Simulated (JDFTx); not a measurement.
# Band-structure run of HfS2

The run: band-structure run of HfS2 (P-3m1, 3 atoms in the cell). Method and program: Kohn-Sham DFT of a periodic cell, PBE, spin-orbit coupling, PseudoDojo-FR-PBE-0.4-standard, no spin polarisation (JDFTx 1.7.0 (patched build)).

The structure derives from a Materials Project entry.

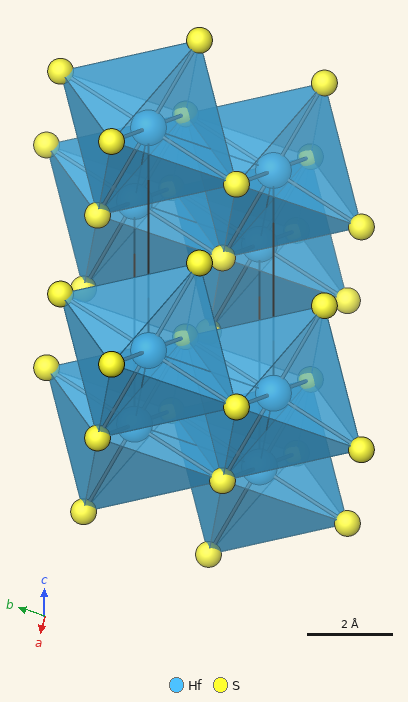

Fig. 1: The input geometry (polyhedral view of the cell of the calculation, seen at an oblique angle; polyhedra are completed across the faces of the cell).

Results in brief

```json
{"quantity": "outcome", "value": "converged"}
{"quantity": "space group (tolerance 0.01 Å)", "value": "P-3m1 (164)"}
{"quantity": "electrons treated", "value": "24"}
{"quantity": "gap on the band path", "value": "1.16 eV"}
{"quantity": "hardware", "value": "1 thread of Arm Neoverse V2, 24 GiB of memory available, shared host"}
{"quantity": "wall time", "value": "2.7 min"}
{"quantity": "peak memory", "value": "0.3 GiB"}
```

Points of doubt noted for this run: coarse mesh.

The input
```
lattice \
    6.8779684858    -3.4389842429     0.0000000000 \
    0.0000000000     5.9564954351     0.0000000000 \
    0.0000000000     0.0000000000    11.4433545989
coords-type Lattice
ion Hf     0.0000000000     0.0000000000     0.0000000000 1
ion S      0.3333333333     0.6666666667     0.2360479500 1
ion S      0.6666666667     0.3333333333     0.7639520500 1

ion-species pseudo/Hf.upf
ion-species pseudo/S.upf
elec-cutoff 29 232
elec-ex-corr gga-PBE
elec-smearing Fermi 0.0018374661
elec-n-bands 37
spintype spin-orbit
electronic-minimize nIterations 30 energyDiffThreshold 1e-06
davidson-band-ratio 1.3
forces-output-coords Cartesian
include path.kpoints
symmetries none
fix-electron-density run.$VAR

dump-name bands.$VAR
dump End Ecomponents EigStats BandEigs Kpoints Forces
```

File path.kpoints
```
kpoint +0.0000000000 +0.0000000000 +0.0000000000 0.020000000000
kpoint +0.0833333333 +0.0000000000 +0.0000000000 0.020000000000
kpoint +0.1666666667 +0.0000000000 +0.0000000000 0.020000000000
kpoint +0.2500000000 +0.0000000000 +0.0000000000 0.020000000000
kpoint +0.3333333333 +0.0000000000 +0.0000000000 0.020000000000
kpoint +0.4166666667 +0.0000000000 +0.0000000000 0.020000000000
kpoint +0.5000000000 +0.0000000000 +0.0000000000 0.020000000000
kpoint +0.4444444444 +0.1111111111 +0.0000000000 0.020000000000
kpoint +0.3888888889 +0.2222222222 +0.0000000000 0.020000000000
kpoint +0.3333333333 +0.3333333333 +0.0000000000 0.020000000000
kpoint +0.2916666667 +0.2916666667 +0.0000000000 0.020000000000
kpoint +0.2500000000 +0.2500000000 +0.0000000000 0.020000000000
kpoint +0.2083333333 +0.2083333333 +0.0000000000 0.020000000000
kpoint +0.1666666667 +0.1666666667 +0.0000000000 0.020000000000
kpoint +0.1250000000 +0.1250000000 +0.0000000000 0.020000000000
kpoint +0.0833333333 +0.0833333333 +0.0000000000 0.020000000000
kpoint +0.0416666667 +0.0416666667 +0.0000000000 0.020000000000
kpoint +0.0000000000 +0.0000000000 +0.0000000000 0.020000000000
kpoint +0.0000000000 +0.0000000000 +0.1666666667 0.020000000000
kpoint +0.0000000000 +0.0000000000 +0.3333333333 0.020000000000
kpoint +0.0000000000 +0.0000000000 +0.5000000000 0.020000000000
kpoint +0.0714285714 +0.0000000000 +0.5000000000 0.020000000000
kpoint +0.1428571429 +0.0000000000 +0.5000000000 0.020000000000
kpoint +0.2142857143 +0.0000000000 +0.5000000000 0.020000000000
kpoint +0.2857142857 +0.0000000000 +0.5000000000 0.020000000000
kpoint +0.3571428571 +0.0000000000 +0.5000000000 0.020000000000
kpoint +0.4285714286 +0.0000000000 +0.5000000000 0.020000000000
kpoint +0.5000000000 +0.0000000000 +0.5000000000 0.020000000000
kpoint +0.4583333333 +0.0833333333 +0.5000000000 0.020000000000
kpoint +0.4166666667 +0.1666666667 +0.5000000000 0.020000000000
kpoint +0.3750000000 +0.2500000000 +0.5000000000 0.020000000000
kpoint +0.3333333333 +0.3333333333 +0.5000000000 0.020000000000
kpoint +0.2962962963 +0.2962962963 +0.5000000000 0.020000000000
kpoint +0.2592592593 +0.2592592593 +0.5000000000 0.020000000000
kpoint +0.2222222222 +0.2222222222 +0.5000000000 0.020000000000
kpoint +0.1851851852 +0.1851851852 +0.5000000000 0.020000000000
kpoint +0.1481481481 +0.1481481481 +0.5000000000 0.020000000000
kpoint +0.1111111111 +0.1111111111 +0.5000000000 0.020000000000
kpoint +0.0740740741 +0.0740740741 +0.5000000000 0.020000000000
kpoint +0.0370370370 +0.0370370370 +0.5000000000 0.020000000000
kpoint +0.0000000000 +0.0000000000 +0.5000000000 0.020000000000
kpoint +0.5000000000 +0.0000000000 +0.5000000000 0.020000000000
kpoint +0.5000000000 +0.0000000000 +0.3333333333 0.020000000000
kpoint +0.5000000000 +0.0000000000 +0.1666666667 0.020000000000
kpoint +0.5000000000 +0.0000000000 +0.0000000000 0.020000000000
kpoint +0.3333333333 +0.3333333333 +0.0000000000 0.020000000000
kpoint +0.3333333333 +0.3333333333 +0.1250000000 0.020000000000
kpoint +0.3333333333 +0.3333333333 +0.2500000000 0.020000000000
kpoint +0.3333333333 +0.3333333333 +0.3750000000 0.020000000000
kpoint +0.3333333333 +0.3333333333 +0.5000000000 0.020000000000
```

Command:
```bash
jdftx -c 1 -i bands.in -o bands.out
```

Output
```
*************** JDFTx 1.7.0 (patched build) ***************

Input parsed successfully to the following command list (including defaults):

basis kpoint-dependent
coords-type Lattice
core-overlap-check vector
coulomb-interaction Periodic
davidson-band-ratio 1.3
dump End Forces BandEigs EigStats Ecomponents Kpoints
dump-name bands.$VAR
elec-cutoff 29 232
elec-eigen-algo Davidson
elec-ex-corr gga-PBE
elec-n-bands 37 1
elec-smearing Fermi 0.00183747
electronic-minimize  \
	dirUpdateScheme      FletcherReeves \
	linminMethod         DirUpdateRecommended \
	nIterations          30 \
	history              15 \
	knormThreshold       0 \
	maxThreshold         no \
	energyDiffThreshold  1e-06 \
	nEnergyDiff          2 \
	convergeAll          no \
	alphaTstart          1 \
	alphaTmin            1e-10 \
	updateTestStepSize   yes \
	alphaTreduceFactor   0.1 \
	alphaTincreaseFactor 3 \
	nAlphaAdjustMax      3 \
	wolfeEnergy          0.0001 \
	wolfeGradient        0.9 \
	abortOnFailedStep    no \
	fdTest               no
exchange-regularization WignerSeitzTruncated
fix-electron-density run.$VAR
fluid None
fluid-ex-corr lda-TF lda-PZ
fluid-gummel-loop 10 1.000000e-05
fluid-minimize  \
	dirUpdateScheme      PolakRibiere \
	linminMethod         DirUpdateRecommended \
	nIterations          100 \
	history              15 \
	knormThreshold       0 \
	maxThreshold         no \
	energyDiffThreshold  0 \
	nEnergyDiff          2 \
	convergeAll          no \
	alphaTstart          1 \
	alphaTmin            1e-10 \
	updateTestStepSize   yes \
	alphaTreduceFactor   0.1 \
	alphaTincreaseFactor 3 \
	nAlphaAdjustMax      3 \
	wolfeEnergy          0.0001 \
	wolfeGradient        0.9 \
	abortOnFailedStep    no \
	fdTest               no
fluid-solvent H2O 55.338 ScalarEOS \
	epsBulk 78.4 \
	pMol 0.92466 \
	epsInf 1.77 \
	Pvap 1.06736e-10 \
	sigmaBulk 4.62e-05 \
	Rvdw 2.61727 \
	Res 1.42 \
	tauNuc 343133 \
	poleEl 15 7 1
forces-output-coords Cartesian
ion Hf   0.000000000000000   0.000000000000000   0.000000000000000 1
ion S   0.333333333300000   0.666666666700000   0.236047950000000 1
ion S   0.666666666700000   0.333333333300000   0.763952050000000 1
ion-species pseudo/Hf.upf
ion-species pseudo/S.upf
ion-width 0
ionic-minimize  \
	dirUpdateScheme      L-BFGS \
	linminMethod         DirUpdateRecommended \
	nIterations          0 \
	history              15 \
	knormThreshold       0.0001 \
	maxThreshold         no \
	energyDiffThreshold  1e-06 \
	nEnergyDiff          2 \
	convergeAll          no \
	alphaTstart          1 \
	alphaTmin            1e-10 \
	updateTestStepSize   yes \
	alphaTreduceFactor   0.1 \
	alphaTincreaseFactor 3 \
	nAlphaAdjustMax      3 \
	wolfeEnergy          0.0001 \
	wolfeGradient        0.9 \
	abortOnFailedStep    no \
	fdTest               no
kpoint   0.000000000000   0.000000000000   0.000000000000  0.02000000000000
kpoint   0.083333333300   0.000000000000   0.000000000000  0.02000000000000
kpoint   0.166666666700   0.000000000000   0.000000000000  0.02000000000000
kpoint   0.250000000000   0.000000000000   0.000000000000  0.02000000000000
kpoint   0.333333333300   0.000000000000   0.000000000000  0.02000000000000
kpoint   0.416666666700   0.000000000000   0.000000000000  0.02000000000000
kpoint   0.500000000000   0.000000000000   0.000000000000  0.02000000000000
kpoint   0.444444444400   0.111111111100   0.000000000000  0.02000000000000
kpoint   0.388888888900   0.222222222200   0.000000000000  0.02000000000000
kpoint   0.333333333300   0.333333333300   0.000000000000  0.02000000000000
kpoint   0.291666666700   0.291666666700   0.000000000000  0.02000000000000
kpoint   0.250000000000   0.250000000000   0.000000000000  0.02000000000000
kpoint   0.208333333300   0.208333333300   0.000000000000  0.02000000000000
kpoint   0.166666666700   0.166666666700   0.000000000000  0.02000000000000
kpoint   0.125000000000   0.125000000000   0.000000000000  0.02000000000000
kpoint   0.083333333300   0.083333333300   0.000000000000  0.02000000000000
kpoint   0.041666666700   0.041666666700   0.000000000000  0.02000000000000
kpoint   0.000000000000   0.000000000000   0.000000000000  0.02000000000000
kpoint   0.000000000000   0.000000000000   0.166666666700  0.02000000000000
kpoint   0.000000000000   0.000000000000   0.333333333300  0.02000000000000
kpoint   0.000000000000   0.000000000000   0.500000000000  0.02000000000000
kpoint   0.071428571400   0.000000000000   0.500000000000  0.02000000000000
kpoint   0.142857142900   0.000000000000   0.500000000000  0.02000000000000
kpoint   0.214285714300   0.000000000000   0.500000000000  0.02000000000000
kpoint   0.285714285700   0.000000000000   0.500000000000  0.02000000000000
kpoint   0.357142857100   0.000000000000   0.500000000000  0.02000000000000
kpoint   0.428571428600   0.000000000000   0.500000000000  0.02000000000000
kpoint   0.500000000000   0.000000000000   0.500000000000  0.02000000000000
kpoint   0.458333333300   0.083333333300   0.500000000000  0.02000000000000
kpoint   0.416666666700   0.166666666700   0.500000000000  0.02000000000000
kpoint   0.375000000000   0.250000000000   0.500000000000  0.02000000000000
kpoint   0.333333333300   0.333333333300   0.500000000000  0.02000000000000
kpoint   0.296296296300   0.296296296300   0.500000000000  0.02000000000000
kpoint   0.259259259300   0.259259259300   0.500000000000  0.02000000000000
kpoint   0.222222222200   0.222222222200   0.500000000000  0.02000000000000
kpoint   0.185185185200   0.185185185200   0.500000000000  0.02000000000000
kpoint   0.148148148100   0.148148148100   0.500000000000  0.02000000000000
kpoint   0.111111111100   0.111111111100   0.500000000000  0.02000000000000
kpoint   0.074074074100   0.074074074100   0.500000000000  0.02000000000000
kpoint   0.037037037000   0.037037037000   0.500000000000  0.02000000000000
kpoint   0.000000000000   0.000000000000   0.500000000000  0.02000000000000
kpoint   0.500000000000   0.000000000000   0.500000000000  0.02000000000000
kpoint   0.500000000000   0.000000000000   0.333333333300  0.02000000000000
kpoint   0.500000000000   0.000000000000   0.166666666700  0.02000000000000
kpoint   0.500000000000   0.000000000000   0.000000000000  0.02000000000000
kpoint   0.333333333300   0.333333333300   0.000000000000  0.02000000000000
kpoint   0.333333333300   0.333333333300   0.125000000000  0.02000000000000
kpoint   0.333333333300   0.333333333300   0.250000000000  0.02000000000000
kpoint   0.333333333300   0.333333333300   0.375000000000  0.02000000000000
kpoint   0.333333333300   0.333333333300   0.500000000000  0.02000000000000
kpoint-folding 1 1 1
latt-move-scale 1 1 1
latt-scale 1 1 1
lattice  \
	   6.877968485800000   -3.438984242900000    0.000000000000000  \
	   0.000000000000000    5.956495435100000    0.000000000000000  \
	   0.000000000000000    0.000000000000000   11.443354598899999
lattice-minimize  \
	dirUpdateScheme      L-BFGS \
	linminMethod         DirUpdateRecommended \
	nIterations          0 \
	history              15 \
	knormThreshold       0 \
	maxThreshold         no \
	energyDiffThreshold  1e-06 \
	nEnergyDiff          2 \
	convergeAll          no \
	alphaTstart          1 \
	alphaTmin            1e-10 \
	updateTestStepSize   yes \
	alphaTreduceFactor   0.1 \
	alphaTincreaseFactor 3 \
	nAlphaAdjustMax      3 \
	wolfeEnergy          0.0001 \
	wolfeGradient        0.9 \
	abortOnFailedStep    no \
	fdTest               no
lcao-params -1 1e-06 0.00183747
pcm-variant GLSSA13
perturb-minimize  \
	nIterations            0 \
	algorithm              MINRES \
	residualTol            0.0001 \
	residualDiffThreshold  0.0001 \
	CGBypass               no \
	recomputeResidual      no
spintype spin-orbit
subspace-rotation-factor 1 yes
symmetries none
symmetry-threshold 0.0001

Applied RMS atom displacement 0 bohrs to make symmetries exact.

---------- Initializing the Grid ----------
R =
[      6.87797     -3.43898            0  ]
[            0       5.9565            0  ]
[            0            0      11.4434  ]
unit cell volume = 468.818
G =
[   0.913523   0.527423         -0  ]
[          0    1.05485          0  ]
[          0         -0   0.549068  ]
Minimum fftbox size, Smin = [  48  48  80  ]
Chosen fftbox size, S = [  48  48  80  ]

---------- Initializing tighter grid for wavefunction operations ----------
R =
[      6.87797     -3.43898            0  ]
[            0       5.9565            0  ]
[            0            0      11.4434  ]
unit cell volume = 468.818
G =
[   0.913523   0.527423         -0  ]
[          0    1.05485          0  ]
[          0         -0   0.549068  ]
Minimum fftbox size, Smin = [  36  36  56  ]
Chosen fftbox size, S = [  36  36  56  ]

---------- Exchange Correlation functional ----------
Initalized PBE GGA exchange.
Initalized PBE GGA correlation.

---------- Setting up pseudopotentials ----------
Width of ionic core gaussian charges (only for fluid interactions / plotting) set to 0

Reading pseudopotential file 'pseudo/Hf.upf':
  'Hf' pseudopotential, 'PBE' functional
  Generated using ONCVPSP code by D. R. Hamann
  12 valence electrons, 6 orbitals, 14 projectors, 1001 radial grid points, with lMax = 3
    5S    l: 0   occupation:  2.0   eigenvalue: -2.457174
    5P    l: 1   occupation:  4.0   eigenvalue: -1.226609
    5P    l: 1   occupation:  2.0   eigenvalue: -1.512070
    5D    l: 2   occupation:  1.2   eigenvalue: -0.092552
    5D    l: 2   occupation:  0.8   eigenvalue: -0.109028
    6S    l: 0   occupation:  2.0   eigenvalue: -0.187816
  Core radius for overlap checks: 2.39 bohrs.

Reading pseudopotential file 'pseudo/S.upf':
  'S' pseudopotential, 'PBE' functional
  Generated using ONCVPSP code by D. R. Hamann
  6 valence electrons, 3 orbitals, 10 projectors, 1001 radial grid points, with lMax = 2
    3S    l: 0   occupation:  2.0   eigenvalue: -0.634128
    3P    l: 1   occupation:  2.7   eigenvalue: -0.256527
    3P    l: 1   occupation:  1.3   eigenvalue: -0.259604
  Core radius for overlap checks: 1.58 bohrs.

Initialized 2 species with 3 total atoms.

Folded 50 k-points by 1x1x1 to 50 k-points.

---------- Setting up k-points, bands, fillings ----------
No reducable k-points.
Computing the number of bands and number of electrons
Calculating initial fillings.
nElectrons:  24.000000   nBands: 37   nStates: 50

----- Setting up reduced wavefunction bases (one per k-point) -----
average nbasis = 3500.200 , ideal nbasis = 3496.998

---------- Setting up ewald sum ----------
Optimum gaussian width for ewald sums = 2.580623 bohr.
Real space sum over 1521 unit cells with max indices [  6  6  4  ]
Reciprocal space sum over 2873 terms with max indices [  6  6  8  ]

---------- Allocating electronic variables ----------
Reading n from file 'run.n' ... done
Initializing wave functions:  linear combination of atomic orbitals
Note: number of bands (37) exceeds available atomic orbitals (36)

----------- Band structure minimization -------------
Minimization will be done independently for each quantum number.

---- Minimization of quantum number:     0  [ +0.0000000 +0.0000000 +0.0000000 ]  0.020000000 ----
BandDavidson: Iter:   0  Eband: -0.039477190953903
BandDavidson: Iter:   1  Eband: -0.053792410550198  dEband: -1.431522e-02
BandDavidson: Iter:   2  Eband: -0.055657010880718  dEband: -1.864600e-03
BandDavidson: Iter:   3  Eband: -0.056046232763232  dEband: -3.892219e-04
[... 882 lines of inner loops ...]
BandDavidson: Iter:  20  Eband: -0.051212996628072  dEband: -1.029302e-06
BandDavidson: Iter:  21  Eband: -0.051213669443156  dEband: -6.728151e-07
BandDavidson: Converged (dEband<1.000000e-06)
	FillingsUpdate:  mu: +0.270290239  nElectrons: 24.000000

Dumping 'bands.eigStats' ...
	eMin: -2.024918 at state 19 ( [ +0.000000 +0.000000 +0.333333 ] spin 0 )
	HOMO: +0.248303 at state 17 ( [ +0.000000 +0.000000 +0.000000 ] spin 0 )
	mu  : +0.270290
	LUMO: +0.291105 at state 27 ( [ +0.500000 +0.000000 +0.500000 ] spin 0 )
	eMax: +0.610125 at state 45 ( [ +0.333333 +0.333333 +0.000000 ] spin 0 )
	HOMO-LUMO gap: +0.042803
	Optical gap  : +0.072367 at state 0 ( [ +0.000000 +0.000000 +0.000000 ] spin 0 )
Done!
```
